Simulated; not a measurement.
Here is a crystal structure:

```cif
data_structure
_symmetry_space_group_name_H-M 'P 1'
_symmetry_Int_Tables_number 1
_cell_length_a 3.7345
_cell_length_b 3.7345
_cell_length_c 3.7345
_cell_angle_alpha 90.000
_cell_angle_beta 90.000
_cell_angle_gamma 90.000
_cell_volume 52.08
loop_
_atom_site_label
_atom_site_type_symbol
_atom_site_fract_x
_atom_site_fract_y
_atom_site_fract_z
_atom_site_occupancy
Cu1 Cu 0.00000 0.50000 0.50000 1
Cu2 Cu 0.50000 0.00000 0.50000 1
Cu3 Cu 0.50000 0.50000 0.00000 1
Au1 Au 0.00000 0.00000 0.00000 1
```

Question: Interpret the file: composition, symmetry and coordination.

Answer: The structure is one of Cu₃Au. The symmetry is that of Pm-3m (No. 221), on a primitive cubic lattice. Its structure type: Cu₃Au (L1₂) type. With Z = 1, the cell contains 3 Cu, 1 Au. Each Cu atom is coordinated by eight Cu and four Au in a cuboctahedral arrangement (2.64 Å to Cu, 2.64 Å to Au). Au is coordinated by twelve Cu in a cuboctahedral arrangement at 2.64 Å. The bonds build a three-dimensional framework.

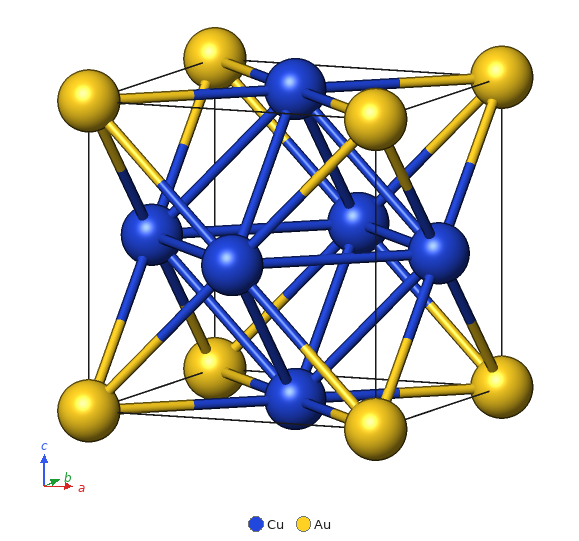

Structure drawing (ball-and-stick), viewed slightly off an axis. The parallelepiped is the conventional unit cell.

It derives from a structure as deposited in the Crystallography Open Database. The cell was then strained or its atoms displaced on purpose. A calculation with the program used it as input.

Run time: the r2SCAN single point behind this (4 atoms in its input) took 5 s of wall time on 4 threads of Arm Neoverse V2, with a peak memory of 0.55 GiB. The command was `dft run input.yaml --threads 4 --pin off --max-ram 7168MiB --backend cpu --events-out ev --progress --plain --runs-dir out`. The host was shared, and the program was a development build.
